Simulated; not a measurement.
**MgO: single-point calculation (part 2 of 2)**

The same run, continued: MgO (slab, 28 atoms in the cell); DFT, PBE, plane waves, PAW, spin-polarised; cutoff 420 eV, 2×8×1 k-mesh, tetrahedron occupations, collinear spins. The structure derives from an entry of the Crystallography Open Database.

**Output, continued**
```
Per-site moments (μB) at R_I (Å): [(4.065405572720566e-8, 0.8709054702947339), (-1.954221889965535e-9, 0.8560906034707987), (1.9526424711190424e-7, 0.8560906034707987), (-2.7611200812142845e-7, 0.8773265571170318), (1.0293111991949361e-8, 0.8773265571170318), (-2.6499050716678968e-8, 0.8614598938394734), (1.0805585118231974e-7, 0.8606248968280306), (-4.1918038774259527e-8, 0.8667938819844395), (6.143911917021733e-9, 0.8773265571170316), (-2.325321808847745e-8, 0.8566364665240211), (2.1245484832320489e-7, 0.8385557345624889), (-8.522771384391547e-8, 0.8648250370639751), (2.770819020702958e-9, 0.8641411680961172), (-4.285294120262439e-9, 0.8483834729760827), (1.7160015397544796e-7, 0.8566364665240211), (-2.5032413336661475e-7, 0.8773265571170316), (-1.0248134213682613e-7, 0.8052404712666142), (1.7662352129598995e-8, 0.826007451362846), (-9.102624276208305e-9, 0.826007451362846), (3.147780824134483e-7, 0.8058032564759098), (-1.3907298842851449e-8, 0.8385557345624889), (-2.816648164853908e-7, 0.8459939241654773), (1.1056439000772597e-8, 0.846316510000697), (1.868759231521726e-7, 0.846316510000697), (-1.305327179439311e-7, 0.7691258483735983), (3.672300126984234e-6, 0.7691258483735983), (-9.082765444752757e-8, 0.7733576640873612), (-3.808856902720714e-7, 0.7733576640873612)]
Free energy (F): -34910.712286 eV
Harris-Foulkes:  -34910.712286 eV  (|F-HF|=4.07e-10)
Internal energy: -34910.712286 eV  (E = F + TS)
E sigma→0 (E₀):  -34910.712286 eV
Fermi energy:    1.709034 eV
Dipole field:    D = -0.044327 V/Å  (p = -0.162939 e·Å, saw-weighted, corrected)
Work function:   Φ+ = 3.9591 eV   Φ− = 3.1446 eV
Levels:          The Fermi level and band energies are counted from a zero that moves with the ramp; work functions are not
--- Per-component energies (eV) ---
  E_band       = -5903.348750
  E_kinetic    = 3549.863772
  E_local      = -155439.609088  (includes V_loc(G=0)·N_el)
  E_nonlocal   = 1999.885423
  E_hartree    = 73371.530631
  E_xc         = -1461.724182
  E_vxc        = -1871.909035  (∫ρ·V_xc dr)
  E_paw        = -6301.013346  (= ΣΔE_a)
  E_vpaw       = -879.300019  (= ΣTr[D̂ρ^β])
  E_aug_tail   = 0.034466  (compensation charges beyond the density's cutoff)
  E_efield     = 0.003611  (sawtooth field / dipole correction)
  E_vefield    = -5.377163  (∫n·V_field dr)
  E_ewald      = 49370.316425
  E_smearing   = -0.000000  (= −TS)
  E_closure    = -0.000000  (closes the sum)
  Σ components = -34910.712286   (vs F -34910.712286, Δ=0.00e0)
--- Forces (eV/Å), atoms counted from 1 ---
  atom   1  Mg    -0.03959796     0.00000000     0.51231155
  atom   2  Mg    -0.00239270     0.00000000     0.00717271
  atom   3  O     -0.00387471     0.00000000    -0.00582911
  atom   4  O      0.27864840     0.00000000    -0.32508844
  atom   5  Mg    -0.29054588     0.00000000     0.48132020
  atom   6  Mg    -0.00561391     0.00000000    -0.00016665
  atom   7  O      0.00255004     0.00000000    -0.00736453
  atom   8  O      0.02277407     0.00000000    -0.38338622
  atom   9  Mg     0.07873682     0.00000000     0.33126803
  atom  10  Mg    -0.00087353     0.00000000    -0.00039767
  atom  11  O      0.00492585     0.00000000    -0.00156040
  atom  12  O     -0.23499194     0.00000000    -0.49882998
  atom  13  Mg     0.25869154     0.00000000     0.39234938
  atom  14  Mg     0.00722148     0.00000000     0.00366304
  atom  15  O     -0.00370655     0.00000000    -0.00073071
  atom  16  O     -0.07208381     0.00000000    -0.50966036
  atom  17  Mg     0.00353743     0.00000000     0.01522127
  atom  18  O      0.01448580     0.00000000    -0.00411491
  atom  19  Mg    -0.00795576     0.00000000     0.00290404
  atom  20  O      0.00749796     0.00000000     0.00846790
  atom  21  Mg    -0.00474717     0.00000000    -0.00272741
  atom  22  O     -0.00329527     0.00000000     0.00498788
  atom  23  Mg     0.01139051     0.00000000    -0.00283735
  atom  24  O     -0.00959808     0.00000000    -0.00294344
  atom  25  Mg    -0.01633998     0.00000000     0.00458994
  atom  26  O      0.01470782     0.00000000    -0.00615963
  atom  27  Mg    -0.00833539     0.00000000    -0.00241341
  atom  28  O     -0.00120200     0.00000000    -0.01009049
  max |Σ_I F_I| component: 4.48e-5 eV/Å
--- Band table (eV; the first three rows and the last of 20) ---
  k-point 0 ↑: bands = ["-73.7734", "-73.0980", "-73.0398", "-72.9140", "-72.8043", "-72.7300", "-72.7055", "-72.6860", "-72.4515", "-72.3833", "-72.2071", "-71.9244", "-71.6801", "-71.4385", "-40.6299", "-40.4842", "-40.4651", "-39.9307", "-39.8758", "-39.8238", "-39.7993", "-39.7601", "-39.7393", "-39.7373", "-39.6547", "-39.6301", "-39.6163", "-39.5316", "-39.5122", "-39.5098", "-39.5092", "-39.4951", "-39.4773", "-39.4607", "-39.4547", "-39.4298", "-39.4119", "-39.3919", "-39.2805", "-39.1941",
      "-39.1483", "-39.1441", "-39.1399", "-39.1252", "-38.9750", "-38.9611", "-38.9491", "-38.6972", "-38.6743", "-38.6680", "-38.4598", "-38.4346", "-38.4055", "-38.2832", "-38.1848", "-38.0918", "-17.0533", "-16.7099", "-16.4575", "-16.3908", "-16.2683", "-15.9875", "-15.8539", "-15.8172", "-15.6629", "-15.6397", "-15.4346", "-15.3867", "-15.1713", "-13.6736", "-4.1642", "-4.0685", "-3.7447", "-3.5480", "-3.2746", "-3.1817", "-3.0623", "-2.8650", "-2.8387", "-2.5035",
      "-2.2451", "-2.0389", "-1.9726", "-1.9067", "-1.5464", "-1.4580", "-1.3410", "-1.2237", "-1.1415", "-1.0823", "-0.9955", "-0.9763", "-0.8677", "-0.8597", "-0.8480", "-0.7638", "-0.5692", "-0.5061", "-0.4968", "-0.4674", "-0.4642", "-0.3285", "-0.2932", "-0.2311", "-0.1541", "-0.1191", "-0.0326", "0.0066", "0.1613", "0.5676", "1.1321", "1.7090", "1.8055", "3.3535", "4.4510", "4.4578", "4.4850", "4.9934", "5.1840", "5.5047",
      "6.1893", "6.3561", "6.4188", "6.4583", "6.6805", "6.9824", "7.1968", "7.3653", "7.4815", "7.6551", "7.9032", "8.0859", "8.1961", "8.4989", "8.6313", "8.8539", "9.1053", "9.1564", "9.2742", "9.4511", "9.6569", "9.7130", "9.7390", "9.9054", "10.2749", "10.3858", "10.4852", "10.5351", "10.6893", "10.8836", "11.1939", "11.3780", "11.4533", "11.4892", "11.5657", "11.5927", "11.7230", "12.1000", "12.2440", "12.2761",
      "12.3654", "12.5423", "12.6193", "12.8478", "13.0001", "13.0755", "13.2250", "13.5452", "13.6457", "13.8423", "13.8551", "13.9872", "14.0729", "14.1726"]
  k-point 1 ↑: bands = ["-73.7729", "-73.0976", "-73.0395", "-72.9136", "-72.8039", "-72.7296", "-72.7051", "-72.6856", "-72.4511", "-72.3829", "-72.2067", "-71.9241", "-71.6798", "-71.4381", "-40.6292", "-40.4837", "-40.4719", "-39.9302", "-39.8753", "-39.8228", "-39.8048", "-39.7592", "-39.7448", "-39.7367", "-39.6537", "-39.6296", "-39.6223", "-39.5307", "-39.5148", "-39.5115", "-39.5093", "-39.4944", "-39.4770", "-39.4666", "-39.4538", "-39.4354", "-39.4110", "-39.3974", "-39.2799", "-39.1929",
      "-39.1512", "-39.1472", "-39.1386", "-39.1309", "-38.9740", "-38.9607", "-38.9547", "-38.6963", "-38.6800", "-38.6675", "-38.4590", "-38.4401", "-38.4047", "-38.2829", "-38.1838", "-38.0988", "-16.9707", "-16.6358", "-16.4098", "-16.3185", "-16.1972", "-15.9350", "-15.8059", "-15.7667", "-15.6132", "-15.6048", "-15.3957", "-15.3493", "-15.1344", "-13.6273", "-4.0403", "-3.9405", "-3.6506", "-3.4722", "-3.1989", "-3.1236", "-2.9955", "-2.7887", "-2.7717", "-2.5017",
      "-2.2858", "-2.0977", "-2.0183", "-1.9617", "-1.9053", "-1.6133", "-1.5597", "-1.4172", "-1.3876", "-1.2985", "-1.1733", "-1.1209", "-1.0945", "-0.9580", "-0.9276", "-0.8849", "-0.8553", "-0.7990", "-0.7259", "-0.6387", "-0.5977", "-0.5207", "-0.4467", "-0.4387", "-0.2878", "-0.2452", "-0.1993", "-0.0474", "0.0791", "0.6197", "1.1832", "1.4189", "2.0464", "3.6921", "4.7135", "4.7231", "4.7576", "5.3536", "5.4653", "5.7955",
      "6.4517", "6.6221", "6.6536", "6.7551", "6.9338", "7.3019", "7.5017", "7.6970", "7.8481", "7.9357", "8.1286", "8.4033", "8.4980", "8.8254", "8.9305", "9.1502", "9.3280", "9.4347", "9.5716", "9.7289", "9.9070", "10.0011", "10.1270", "10.1444", "10.4085", "10.5192", "10.6990", "10.8121", "10.9442", "11.0905", "11.3622", "11.4011", "11.4990", "11.5498", "11.6553", "11.7134", "11.7787", "12.0661", "12.1428", "12.1990",
      "12.3100", "12.3331", "12.4961", "12.7717", "12.9983", "13.0415", "13.1188", "13.2678", "13.5669", "13.6064", "13.7871", "13.8398", "13.9383", "14.0310"]
  k-point 2 ↑: bands = ["-73.7719", "-73.0968", "-73.0386", "-72.9127", "-72.8031", "-72.7287", "-72.7043", "-72.6848", "-72.4502", "-72.3820", "-72.2058", "-71.9232", "-71.6789", "-71.4371", "-40.6273", "-40.4904", "-40.4804", "-39.9290", "-39.8741", "-39.8204", "-39.8182", "-39.7581", "-39.7571", "-39.7353", "-39.6511", "-39.6368", "-39.6283", "-39.5284", "-39.5282", "-39.5098", "-39.5081", "-39.4932", "-39.4816", "-39.4746", "-39.4521", "-39.4487", "-39.4107", "-39.4088", "-39.2785", "-39.1902",
      "-39.1654", "-39.1456", "-39.1443", "-39.1375", "-38.9720", "-38.9681", "-38.9596", "-38.6943", "-38.6934", "-38.6663", "-38.4572", "-38.4531", "-38.4028", "-38.2822", "-38.1814", "-38.1157", "-16.7588", "-16.4451", "-16.2994", "-16.1324", "-16.0091", "-15.8110", "-15.6846", "-15.6355", "-15.5303", "-15.4844", "-15.3037", "-15.2619", "-15.0454", "-13.5132", "-3.7761", "-3.6382", "-3.4941", "-3.3992", "-3.2723", "-3.0453", "-2.9766", "-2.8601", "-2.7601", "-2.7512",
      "-2.6436", "-2.4856", "-2.3753", "-2.3256", "-2.1823", "-2.1186", "-1.9231", "-1.8283", "-1.7825", "-1.7387", "-1.5718", "-1.4926", "-1.4504", "-1.4098", "-1.2699", "-1.2128", "-1.1393", "-0.9949", "-0.9353", "-0.8471", "-0.7925", "-0.6656", "-0.6160", "-0.5187", "-0.3994", "-0.2940", "-0.2665", "-0.1058", "0.0233", "0.6427", "0.8096", "1.3646", "2.6399", "4.4491", "5.3912", "5.4049", "5.4614", "6.1166", "6.3226", "6.5558",
      "7.0525", "7.1429", "7.4347", "7.5054", "7.5894", "8.0609", "8.1647", "8.4167", "8.4904", "8.6146", "8.7408", "8.9993", "9.1870", "9.3906", "9.4297", "9.6490", "9.7107", "9.9391", "10.0182", "10.1919", "10.3366", "10.3806", "10.5109", "10.5921", "10.8198", "10.8269", "10.8526", "10.9787", "11.1164", "11.1776", "11.3540", "11.5291", "11.5593", "11.5731", "11.6192", "11.7800", "11.8813", "11.9948", "12.0070", "12.0582",
      "12.1240", "12.1780", "12.2689", "12.4453", "12.5003", "12.7054", "12.8360", "12.8852", "13.1192", "13.1792", "13.2868", "13.3302", "13.4367", "13.6062"]
  k-point 9 ↓: bands = ["-73.7705", "-73.0956", "-73.0374", "-72.9115", "-72.8019", "-72.7274", "-72.7030", "-72.6835", "-72.4490", "-72.3808", "-72.2046", "-71.9220", "-71.6777", "-71.4357", "-40.6245", "-40.5141", "-40.4785", "-39.9273", "-39.8724", "-39.8371", "-39.8171", "-39.7768", "-39.7540", "-39.7334", "-39.6571", "-39.6474", "-39.6266", "-39.5470", "-39.5252", "-39.5075", "-39.5064", "-39.5033", "-39.4887", "-39.4762", "-39.4647", "-39.4497", "-39.4295", "-39.4058", "-39.2767", "-39.1869",
      "-39.1850", "-39.1633", "-39.1424", "-39.1367", "-38.9875", "-38.9687", "-38.9580", "-38.7128", "-38.6910", "-38.6646", "-38.4716", "-38.4546", "-38.4002", "-38.2812", "-38.1779", "-38.1398", "-16.4058", "-16.1895", "-16.1156", "-15.8315", "-15.6775", "-15.6280", "-15.5316", "-15.4953", "-15.3153", "-15.2854", "-15.2557", "-15.1566", "-14.9136", "-13.3454", "-4.2066", "-4.1543", "-3.8100", "-3.7462", "-3.6832", "-3.6498", "-3.5008", "-3.4689", "-3.1972", "-3.1861",
      "-3.0654", "-2.9856", "-2.7475", "-2.6246", "-2.2343", "-2.2224", "-2.0917", "-1.9673", "-1.8631", "-1.6283", "-1.5983", "-1.5143", "-1.4537", "-1.2530", "-1.2429", "-1.1021", "-1.0866", "-0.9650", "-0.9527", "-0.9031", "-0.8577", "-0.7532", "-0.6955", "-0.6113", "-0.6050", "-0.5771", "-0.4934", "-0.3250", "-0.2242", "0.1820", "0.8667", "1.4708", "4.7556", "5.0799", "6.5496", "6.6984", "7.4718", "7.6527", "7.7475", "7.8150",
      "7.8224", "7.9475", "8.1922", "8.3266", "8.6607", "8.8384", "9.0559", "9.1689", "9.2038", "9.3469", "9.4972", "9.5163", "9.6281", "9.7029", "9.7087", "9.7673", "9.8525", "9.9414", "9.9719", "10.1167", "10.2977", "10.3171", "10.3930", "10.5114", "10.5711", "10.6238", "10.7232", "10.8267", "10.9078", "10.9926", "11.1661", "11.2479", "11.3766", "11.4404", "11.5262", "11.5533", "11.6488", "11.6660", "11.8655", "11.8934",
      "11.9545", "11.9804", "12.1385", "12.1915", "12.2499", "12.3503", "12.4160", "12.5622", "12.6665", "12.6748", "12.7219", "12.7507", "12.8167", "13.2628"]
```

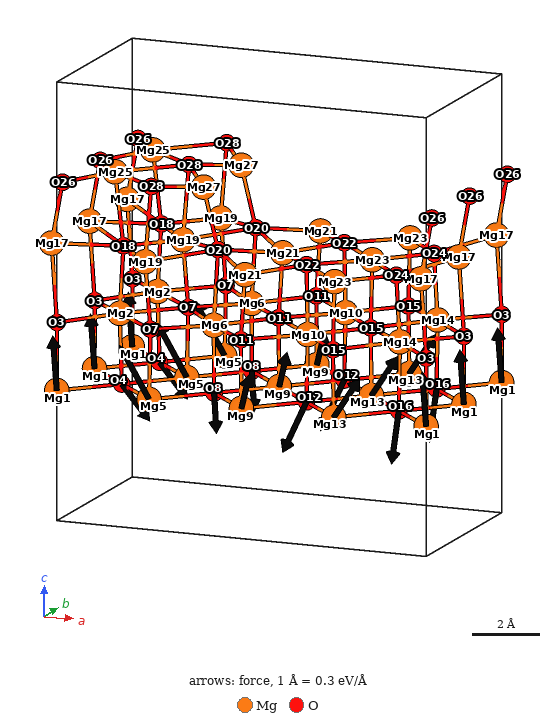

Figure 1. Forces on the atoms as black arrows (ball-and-stick view of the 1 × 2 repeat of the cell, with the vacuum cut short, seen slightly off an axis; atoms are numbered from 1 in the order of the input); the smallest are left out. The largest act on Mg5 (0.56 eV/Å); O12 (0.55 eV/Å); O16 (0.51 eV/Å); Mg1 (0.51 eV/Å), among others. The geometry is not a stationary point of this energy.

**Key numbers**

| quantity | value |
| --- | --- |
| outcome | converged |
| electrons treated | 224 |
| free energy | −34910.7123 eV |
| Fermi energy | 1.709 eV |
| gap on the k-point mesh | 0.10 eV |
| net moment of the cell | 0.00 μB |
| integrated absolute moment | 0.00 μB |
| largest force (length of the vector) | 0.562 eV/Å |
| wall time | 90 s (CPU time 5.5 min) |
| peak memory | 3.1 GiB |

**Remarks**

Settings noted for this run: scf.occupations.width removed; scf.occupations.method set to tetrahedron (from gaussian); accuracy set to medium; magnetization set to {"spin_polarized": true}; basis.ecutwfc removed. Warnings of the run: starting moments were lost or changed; no lower state was ruled out.

Hardware: 4 threads of Intel Xeon Platinum 8488C (Sapphire Rapids). The host was shared with other jobs. The program was a development build.
